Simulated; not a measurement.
## Single-point calculation, with input and output: AlAs

- system: AlAs (slab, 8 atoms in the cell)
- method: DFT PBE, scalar-relativistic, plane waves, PAW, no spin polarisation

The structure derives from a Materials Project entry. It belongs to a series of runs on one base structure; here: (0 0 1) slab cut from the bulk. Figures and captions count atoms from 1; the log counts them from 0 in places.

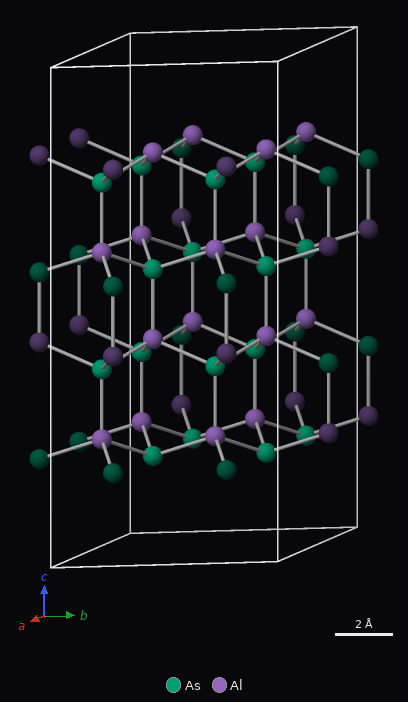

**Figure 1.** The structure (ball-and-stick view of the 2 × 2 repeat of the cell, with the vacuum cut short, seen slightly off an axis; neighbours outside the cell are drawn fainter). An atom can appear more than once, as a periodic image. Near neighbours in the periodic cell (some may lie outside the picture): As has 3 Al at 2.48 Å; Al has 4 As at 2.48 to 2.49 Å; As has 4 Al at 2.48 to 2.49 Å; Al has 3 As at 2.48 Å.

Input:
```yaml
crystal:
  lattice:
    - [4.0416538574, 0.0, 0.0]
    - [-2.0208269287, 3.5001749138, 0.0]
    - [0.0, 0.0, 25.794495382]
  atoms:
    - { symbol: As, position: [0.3333333333, 0.6666666667, 0.2907597101] }
    - { symbol: Al, position: [0.6666666667, 0.3333333333, 0.3230432685] }
    - { symbol: As, position: [0.6666666667, 0.3333333333, 0.4194920506] }
    - { symbol: Al, position: [0.3333333333, 0.6666666667, 0.451775609] }
    - { symbol: As, position: [0.3333333333, 0.6666666667, 0.548224391] }
    - { symbol: Al, position: [0.6666666667, 0.3333333333, 0.5805079494] }
    - { symbol: As, position: [0.6666666667, 0.3333333333, 0.6769567315] }
    - { symbol: Al, position: [0.3333333333, 0.6666666667, 0.7092402899] }
basis:
  ecutwfc: 420
kpoints:
  mp_grid: { grid: [9, 9, 1] }
hamiltonian:
  xc: pbe
scf:
  occupations: { method: gaussian, width: 0.05 }
output:
  forces: true
  stress: true
  eigenvalues: true
  write_density: true
  write_potential: true
  elf: true
  volumetric_format: npy
efield:
  axis: 3
  dipole_correction: true
  ramp_width: 0.04
```

Run as:
```bash
dft run input.yaml --threads 1 --pin off --max-ram 2560MiB --backend cpu --events-out ev --progress --plain --runs-dir out
```

Log:
```
Engine: dft, x86_64-unknown-linux-gnu
Pseudopotentials: kind: paw
Pseudopotential: As, paw, valence charge 15, recommended cutoff 420 eV (normal), As.paw
Pseudopotential: Al, paw, valence charge 3, recommended cutoff 420 eV (normal), Al.paw
Functional definition: PBE
  parameter kappa = 0.804
  parameter beta = 0.06672455060314922
  exchange = pbe_x(kappa = kappa, mu = beta*pi^2/3)
  correlation = pbe_c(beta = beta)
Crystal: 8 atoms, lattice volume = 364.902 Å³
Basis set: ecut = 420 eV, 7143 PW (Γ), exchange–correlation on 60×60×360 points (8 copies of the dense FFT grid, shifted against one another)
Bands: 44, of which v1, the nominal top of the filled ones, is band 36 counted from 1 (35 counted from 0)
Symmetry: 6 space group operations
Space group: P3m1 (ITA 156), of the structure as read, at distance tolerance 7.1e-5 Å
k-points: 12 of 81 (time reversal used)
Non-local potential: As, projectors of the file, l = 0: 2, l = 1: 2, l = 2: 3, l = 3: 1
Non-local potential: Al, projectors of the file, l = 0: 2, l = 1: 2, l = 2: 1
PAW form: soft (Blöchl's): semilocal exchange-correlation on the pseudo side does not see the compensation charge
PAW one-centre angular grid: As, 590 points (default); XC on 64 Gauss nodes
PAW one-centre angular grid: Al, 110 points (default); XC on 64 Gauss nodes
Initial density: superposition of atomic densities (neutral atoms: chi_scale 0, normalization atom), corrected by the library's trained network
Initial wavefunctions: pseudopotential atomic-orbital guess
Functional: x = pbe(κ = 0.804, μ = 0.2195149727645171), c = pbe(β = 0.06672455060314922)
SCF iter   1: F=—  HF=-21575.973264 eV  |F-HF|=—  |Δ(HF+E_count)|=         —  Δρ=5.86e-3  dr2=5.28e0  ethr=1.77e-3  p=0.171 e·Å  D=8.47e-2 V/Å  ΔV_dip=-2.18 eV  dr2_dipole=4.51e0  V_vac-E_F(+/−)=3.63/5.81 eV  ⟨swp⟩=7.2  Hψ=2264  notcnv=0  defer=3
efield: sawtooth ramp at fractional position 0.9800 (placed from the atoms, in the widest stretch of the axis that holds none; the zero of the levels goes with the place), width 0.0400; the density the first Hamiltonian is built on has a dipole p = 0.171 e·Å; the dipole correction subtracts the counter field D = 8.47e-2 V/Å, which shifts the + side's vacuum level by -2.18 eV against the − side's; the planar-averaged density in the ramp window peaks in size at 3.5e-5 e/Å³
preconditioner: auto → LDOS  [metal: Δε(μ)=0.042 eV  Ē_g=7.722 eV  σ=0.050 eV  W_gap=0.40  n_scr=70 (ndim 8)  ℏωp=11.0 eV  f_vac=0.446  D(μ)=2.59/eV (n_scr^D=8)  β→1.0]
SCF iter   2: F=—  HF=-21576.407364 eV  |F-HF|=—  |Δ(HF+E_count)|=   4.34e-1  Δρ=1.98e-2  dr2=4.36e1  ethr=1.77e-3  p=0.268 e·Å  D=1.33e-1 V/Å  ΔV_dip=-3.43 eV  dr2_dipole=4.02e1  V_vac-E_F(+/−)=2.98/6.41 eV  ⟨swp⟩=2.9  Hψ=702  notcnv=0  defer=32  recentre
SCF iter   3: F=—  HF=-21575.909731 eV  |F-HF|=—  |Δ(HF+E_count)|=   4.98e-1  Δρ=2.92e-3  dr2=1.06e0  ethr=1.77e-3  p=0.179 e·Å  D=8.90e-2 V/Å  ΔV_dip=-2.30 eV  dr2_dipole=9.44e-1  V_vac-E_F(+/−)=3.62/5.92 eV  ⟨swp⟩=2.1  Hψ=611  notcnv=0  defer=29
SCF iter   4: F=—  HF=-21575.898132 eV  |F-HF|=—  |Δ(HF+E_count)|=   1.16e-2  Δρ=4.40e-4  dr2=2.43e-3  ethr=1.47e-3  p=0.189 e·Å  D=9.37e-2 V/Å  ΔV_dip=-2.42 eV  dr2_dipole=7.08e-4  V_vac-E_F(+/−)=3.57/5.99 eV  ⟨swp⟩=1.2  Hψ=615  notcnv=0  defer=12
SCF iter   5: F=—  HF=-21575.898063 eV  |F-HF|=—  |Δ(HF+E_count)|=   6.90e-5  Δρ=1.73e-4  dr2=1.69e-3  ethr=3.38e-6  p=0.191 e·Å  D=9.46e-2 V/Å  ΔV_dip=-2.44 eV  dr2_dipole=9.16e-4  V_vac-E_F(+/−)=3.53/5.97 eV  ⟨swp⟩=2.0  Hψ=696  notcnv=0  defer=32
SCF iter   6: F=—  HF=-21575.898064 eV  |F-HF|=—  |Δ(HF+E_count)|=   5.93e-7  Δρ=1.10e-4  dr2=3.36e-4  ethr=2.35e-6  p=0.191 e·Å  D=9.48e-2 V/Å  ΔV_dip=-2.45 eV  dr2_dipole=3.27e-4  V_vac-E_F(+/−)=3.52/5.96 eV  ⟨swp⟩=1.0  Hψ=496  notcnv=0  defer=32
SCF iter   7: F=—  HF=-21575.898070 eV  |F-HF|=—  |Δ(HF+E_count)|=   6.06e-6  Δρ=8.97e-5  dr2=3.17e-4  ethr=4.67e-7  p=0.192 e·Å  D=9.50e-2 V/Å  ΔV_dip=-2.45 eV  dr2_dipole=3.28e-4  V_vac-E_F(+/−)=3.51/5.96 eV  ⟨swp⟩=1.2  Hψ=498  notcnv=0  defer=32
SCF iter   8: F=—  HF=-21575.898066 eV  |F-HF|=—  |Δ(HF+E_count)|=   4.00e-6  Δρ=5.70e-5  dr2=1.68e-4  ethr=4.40e-7  p=0.192 e·Å  D=9.53e-2 V/Å  ΔV_dip=-2.46 eV  dr2_dipole=1.73e-4  V_vac-E_F(+/−)=3.50/5.96 eV  ⟨swp⟩=1.0  Hψ=496  notcnv=0  defer=32
SCF iter   9: F=—  HF=-21575.898061 eV  |F-HF|=—  |Δ(HF+E_count)|=   4.35e-6  Δρ=1.28e-5  dr2=7.81e-6  ethr=2.33e-7  p=0.193 e·Å  D=9.55e-2 V/Å  ΔV_dip=-2.46 eV  dr2_dipole=7.93e-6  V_vac-E_F(+/−)=3.50/5.96 eV  ⟨swp⟩=1.0  Hψ=496  notcnv=0  defer=32
SCF iter  10: F=—  HF=-21575.898195 eV  |F-HF|=—  |Δ(HF+E_count)|=   1.34e-4  Δρ=9.58e-6  dr2=6.12e-6  ethr=1.08e-8  p=0.193 e·Å  D=9.56e-2 V/Å  ΔV_dip=-2.47 eV  dr2_dipole=5.21e-6  V_vac-E_F(+/−)=3.50/5.96 eV  ⟨swp⟩=2.1  Hψ=670  notcnv=0  defer=32
SCF iter  11: F=—  HF=-21575.898195 eV  |F-HF|=—  |Δ(HF+E_count)|=   2.98e-8  Δρ=4.35e-6  dr2=1.34e-6  ethr=8.51e-9  p=0.193 e·Å  D=9.56e-2 V/Å  ΔV_dip=-2.47 eV  dr2_dipole=1.06e-6  V_vac-E_F(+/−)=3.50/5.96 eV  ⟨swp⟩=1.0  Hψ=496  notcnv=0  defer=32
SCF iter  12: F=-21575.898195 eV  HF=-21575.898195 eV  |F-HF|=9.76e-8  |Δ(HF+E_count)|=   9.42e-9  Δρ=1.53e-6  dr2=7.75e-8  ethr=1.39e-10  p=0.193 e·Å  D=9.56e-2 V/Å  ΔV_dip=-2.47 eV  dr2_dipole=2.72e-8  V_vac-E_F(+/−)=3.50/5.96 eV  ⟨swp⟩=18.1  Hψ=3821  notcnv=0
SCF 1 converged in 12 iterations: F = -21575.898195 eV  dr2 = 7.75e-8
  greatest PAW one-centre occupation: 0.999 electrons in one spin orbital (limit 2), on the As atom at site 0 (counted from 0), in its partial waves of l = 2
```

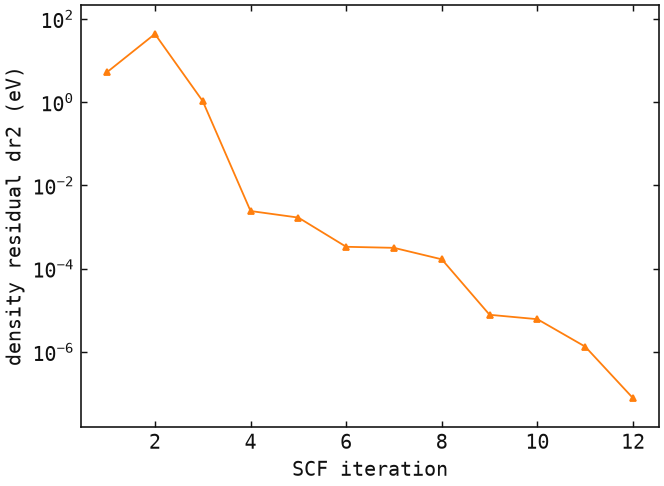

**Figure 2.** Convergence of the self-consistent field: density residual dr2 against the SCF iteration. The residual comes down, with one marked jump up, by a factor of about 8, at step 2.

```
SCF converged after 12 iterations
Free energy (F): -21575.898195 eV
Harris-Foulkes:  -21575.898195 eV  (|F-HF|=9.76e-8)
Internal energy: -21575.891530 eV  (E = F + TS)
E sigma→0 (E₀):  -21575.894863 eV
Entropy (-TS):   -0.006665 eV (-0.833 meV/atom)
Fermi energy:    1.035026 eV
Dipole field:    D = 0.095464 V/Å  (p = 0.192510 e·Å, saw-weighted, corrected)
Work function:   Φ+ = 3.4984 eV   Φ− = 5.9608 eV
Levels:          The Fermi level and band energies are counted from a zero that moves with the ramp; work functions are not
--- Per-component energies (eV) ---
  E_band       = -1477.194594
  E_kinetic    = 499.417405
  E_local      = -43692.354965  (includes V_loc(G=0)·N_el)
  E_nonlocal   = -2640.091797
  E_hartree    = 21934.916387
  E_xc         = -472.089323
  E_vxc        = -427.851001  (∫ρ·V_xc dr)
  E_paw        = -9211.083649  (= ΣΔE_a)
  E_vpaw       = 911.885984  (= ΣTr[D̂ρ^β])
  E_aug_tail   = 0.000025  (compensation charges beyond the density's cutoff)
  E_efield     = 0.009189  (sawtooth field / dipole correction)
  E_vefield    = 1.926287  (∫n·V_field dr)
  E_ewald      = 12005.385197
  E_smearing   = -0.006665  (= −TS)
  E_closure    = -0.000000  (closes the sum)
  Σ components = -21575.898195   (vs F -21575.898195, Δ=0.00e0)
--- Forces (eV/Å), atoms counted from 1 ---
  atom   1  As     0.00000000    -0.00000000    -0.01180075
  atom   2  Al     0.00000000     0.00000000    -0.32538341
  atom   3  As     0.00000000     0.00000000     0.55095562
  atom   4  Al     0.00000000    -0.00000000    -0.42391372
  atom   5  As     0.00000000    -0.00000000     0.41107930
  atom   6  Al    -0.00000000     0.00000000    -0.54558742
  atom   7  As    -0.00000000    -0.00000000     0.73507812
  atom   8  Al     0.00000000    -0.00000000    -0.39037833
  max |Σ_I F_I| component: 4.94e-5 eV/Å
--- Stress (GPa, compression-positive) ---
       -0.355335       0.000000       0.000000
        0.000000      -0.355335      -0.000000
        0.000000      -0.000000       0.684395
  P = ⅓ Tr σ = -0.0088 GPa (-0.088 kbar)
--- Band table (eV; the first three rows and the last of 12) ---
  k-point 0: bands = ["-34.6859", "-34.6712", "-34.6712", "-34.6526", "-34.6526", "-34.1020", "-34.1011", "-34.1011", "-34.0917", "-34.0917", "-33.5916", "-33.5858", "-33.5858", "-33.5769", "-33.5769", "-33.0328", "-33.0328", "-33.0244", "-33.0224", "-33.0224", "-11.4549", "-10.7927", "-10.1755", "-9.2187", "-4.7412", "-3.3576", "-1.7018", "-0.6939", "-0.6939", "-0.1054", "-0.1054", "0.3933", "0.4606", "0.4606", "1.2870", "1.2870", "1.3582", "2.1333", "2.8618", "3.4249", "3.8030", "4.3112", "4.3112", "4.4978"]
  k-point 1: bands = ["-34.6859", "-34.6713", "-34.6712", "-34.6526", "-34.6524", "-34.1019", "-34.1011", "-34.1010", "-34.0917", "-34.0916", "-33.5916", "-33.5858", "-33.5857", "-33.5769", "-33.5768", "-33.0328", "-33.0327", "-33.0243", "-33.0224", "-33.0223", "-11.3579", "-10.6999", "-10.0864", "-9.1291", "-4.6715", "-3.3499", "-1.9274", "-1.3704", "-0.8802", "-0.8407", "-0.4706", "-0.2766", "0.2975", "0.4318", "0.8473", "1.1275", "1.3502", "2.7956", "3.4791", "3.9179", "4.1190", "4.4474", "4.6326", "4.6421"]
  k-point 2: bands = ["-34.6857", "-34.6714", "-34.6712", "-34.6526", "-34.6521", "-34.1018", "-34.1011", "-34.1007", "-34.0918", "-34.0915", "-33.5914", "-33.5859", "-33.5856", "-33.5770", "-33.5766", "-33.0329", "-33.0324", "-33.0241", "-33.0225", "-33.0223", "-11.0853", "-10.4423", "-9.8415", "-8.8823", "-4.5468", "-3.5900", "-2.8257", "-2.3123", "-1.8033", "-1.3391", "-1.2681", "-0.6440", "-0.4623", "-0.0577", "0.7782", "0.9995", "1.1783", "2.7384", "3.4475", "3.8541", "4.3993", "4.7400", "4.9410", "5.2442"]
  k-point 11: bands = ["-34.6852", "-34.6716", "-34.6714", "-34.6520", "-34.6518", "-34.1012", "-34.1009", "-34.1006", "-34.0916", "-34.0916", "-33.5909", "-33.5858", "-33.5856", "-33.5766", "-33.5765", "-33.0325", "-33.0322", "-33.0236", "-33.0224", "-33.0224", "-10.1562", "-9.6420", "-9.1088", "-8.1367", "-5.0073", "-4.7337", "-4.1469", "-3.5371", "-3.4962", "-2.8579", "-2.2271", "-1.9789", "-1.4775", "-1.3508", "-0.6765", "0.9451", "1.3063", "3.0215", "3.6767", "4.3727", "4.6593", "5.4263", "5.7105", "6.4838"]
```

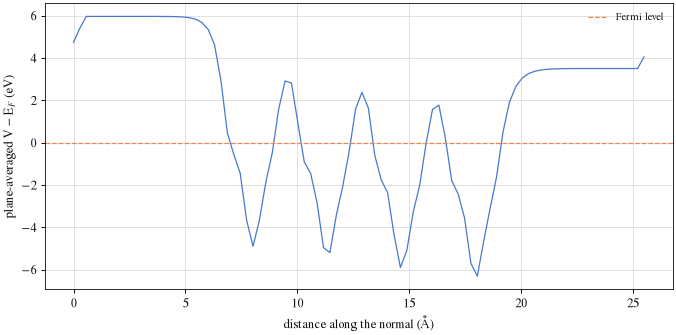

**Figure 3.** Plane average of the electrostatic potential energy of an electron across the cell, from the Fermi level. The vacuum level lies 3.50 eV above the Fermi level on the upper side and 5.96 eV on the lower.

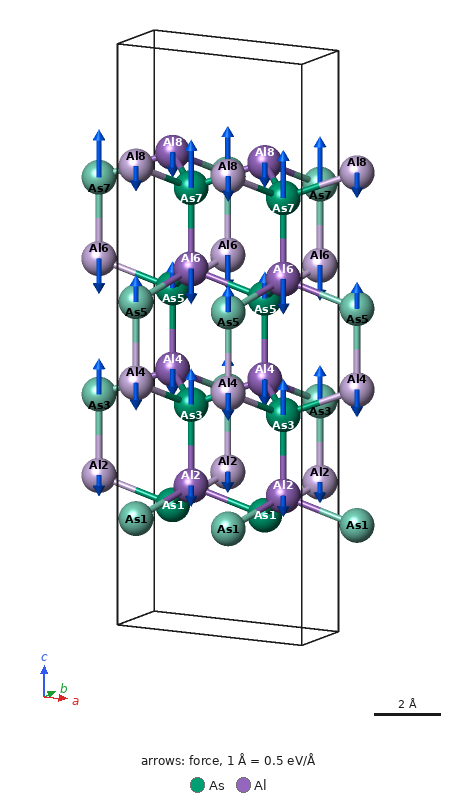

**Figure 4.** Forces on the atoms as blue arrows (ball-and-stick view of the 2 × 1 repeat of the cell, with the vacuum cut short, seen slightly off an axis; neighbours outside the cell are drawn fainter; atoms are numbered from 1 in the order of the input); the smallest are left out. The largest act on As7 (0.74 eV/Å); As3 (0.55 eV/Å); Al6 (0.55 eV/Å); Al4 (0.42 eV/Å), among others. The geometry is not a stationary point of this energy.

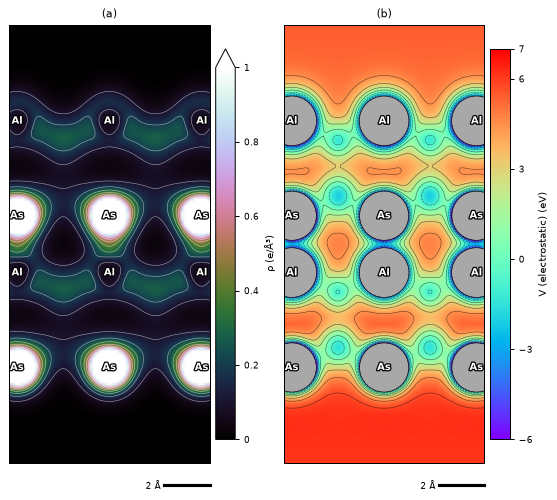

**Figure 5.** (a) valence electron density; (b) electrostatic potential energy of an electron on the (100) plane of the calculation cell, a cut from vacuum to vacuum. Grey discs, where drawn, cover atomic cores. Al–As (2.49 Å): ρ is about 0.44 e/Å³ halfway. The density dies away to nearly zero in the vacuum. In a PAW calculation such maps are meaningful between the atoms, not at the nuclei.

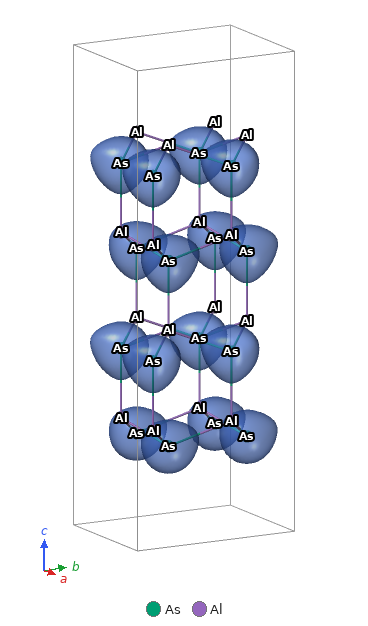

**Figure 6.** Isosurface of the valence pseudo-density at 0.5 e/Å³ (blue), seen slightly off an axis. Sticks mark near contacts. At this value the density breaks into separate islands; it holds about 65 % of the electrons treated as valence. It is pinched off along the Al–As (2.48 Å) contacts. On the grid the lowest density along these lines, outside the cores, is 0.33 e/Å³ (Al–As, 2.48 Å).

Results in brief:

```json
{"quantity": "outcome", "value": "converged"}
{"quantity": "electrons treated", "value": "72"}
{"quantity": "free energy", "value": "−21575.8982 eV"}
{"quantity": "work function, top face", "value": "3.50 eV"}
{"quantity": "work function, bottom face", "value": "5.96 eV"}
{"quantity": "Fermi energy", "value": "1.035 eV"}
{"quantity": "gap on the k-point mesh", "value": "none (metallic)"}
{"quantity": "work function (upper face)", "value": "3.50 eV"}
{"quantity": "largest force (length of the vector)", "value": "0.735 eV/Å"}
{"quantity": "hardware", "value": "1 thread of Intel Xeon @ 2.50GHz (Skylake/Cascade Lake), 192 GiB of memory available, shared host"}
{"quantity": "wall time", "value": "32 s"}
{"quantity": "peak memory", "value": "0.58 GiB"}
```
